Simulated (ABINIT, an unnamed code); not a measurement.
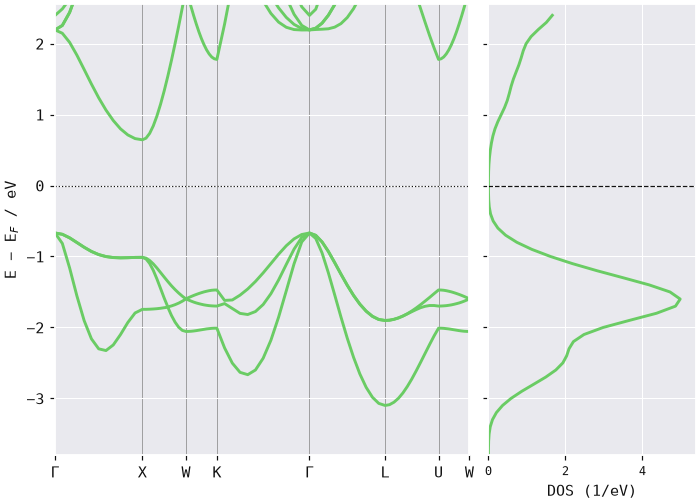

Band structure and density of states. Energies are counted from the Fermi level. The path runs straight from each named point to the next. The DOS curve is built from the levels of the k mesh with Gaussians 0.55 eV wide, which also blur the band edges; ripples of that width can come from the mesh.

> Which system does the plot belong to?
A. bcc Nb, space group Im-3m (No. 229), 1 atom in the primitive cell (cubic a = 3.328 Å); PBEsol
B. rocksalt BaTe, space group Fm-3m (No. 225), 2 atoms in the primitive cell (cubic a = 6.820 Å); LDA
C. hcp Cd, space group P6_3/mmc, 2 atoms in the cell (a = 2.979 Å, c = 5.618 Å (hexagonal axes)); PBEsol

B. The material is gapped. The gap along this path is 1.31 eV and indirect, from the valence-band top at Γ to the conduction-band bottom at X; the smallest direct gap is 1.66 eV, at X. Three bands meet at the valence-band top at Γ: it is triply degenerate (spin aside). The direct gaps are 3.25 eV at K, 3.25 eV at U and 2.86 eV at Γ. A face-centred cubic lattice: the path Γ–X–W–K–Γ–L–U–W runs through the special points of its Brillouin zone.

Computed with the unnamed code: LDA, all-electron LAPW, no spin polarisation, no spin-orbit coupling, 7×7×7 k mesh.

Spin-orbit coupling is left out, which matters for Ba and Te. LDA, GGA and most meta-GGA functionals understate gaps.

Wall-clock times: LDA band structure in the unnamed code (2 atoms), 19 s on one thread of AMD EPYC 7R43 (Zen 3); PBEsol band structure in the unnamed code (2 atoms), 44 s on one thread of Intel Xeon at 2.5 GHz (Skylake/Cascade Lake). Each time covers all that its run computed. The hosts were shared, and the unnamed code was a development build.
